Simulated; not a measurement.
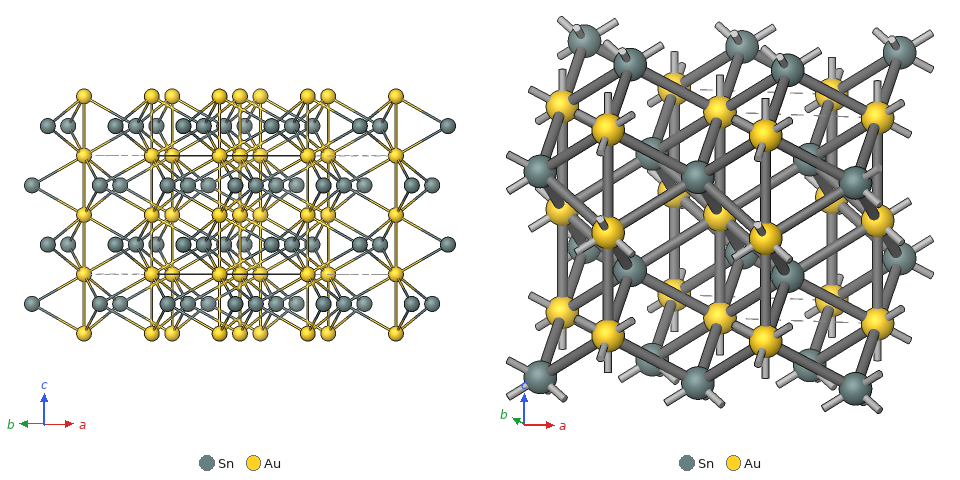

Left: the structure. Right: its underlying net. Nodes are coloured by element. Edges to nodes outside the piece are drawn as stubs.

SnAu (space group P6_3/mmc, No. 194). Coordinates: coordinates from a relaxation at fixed volume with DFT r2SCAN, scalar-relativistic, plane waves, PAW.

Bonds are taken as Au–Au below 3.2 Å and Au–Sn below 3.3 Å. The graph is simplified in the usual way: terminal and isolated atoms are pruned, two-connected atoms become edges.

The result is a binodal (6,8)-connected, three-periodic net: Sn is a 6-connected node; Au is an 8-connected node, in the ratio 1:1. It is a single net, without interpenetration.

```json
{"node": "Sn", "links": "6", "point symbol": "3³·4⁶·5⁶", "coordination sequence": "6 24 56 96"}
{"node": "Au", "links": "8", "point symbol": "3⁶·4¹²·5⁶·6⁴", "coordination sequence": "8 26 56 98"}
```

Cost: a run of the r2SCAN fixed-volume relaxation behind this (4 atoms in its input) took 2.6 min of wall time on one thread of Arm Neoverse V1, with a peak memory of 0.82 GiB. The host was shared, and the program was a development build.
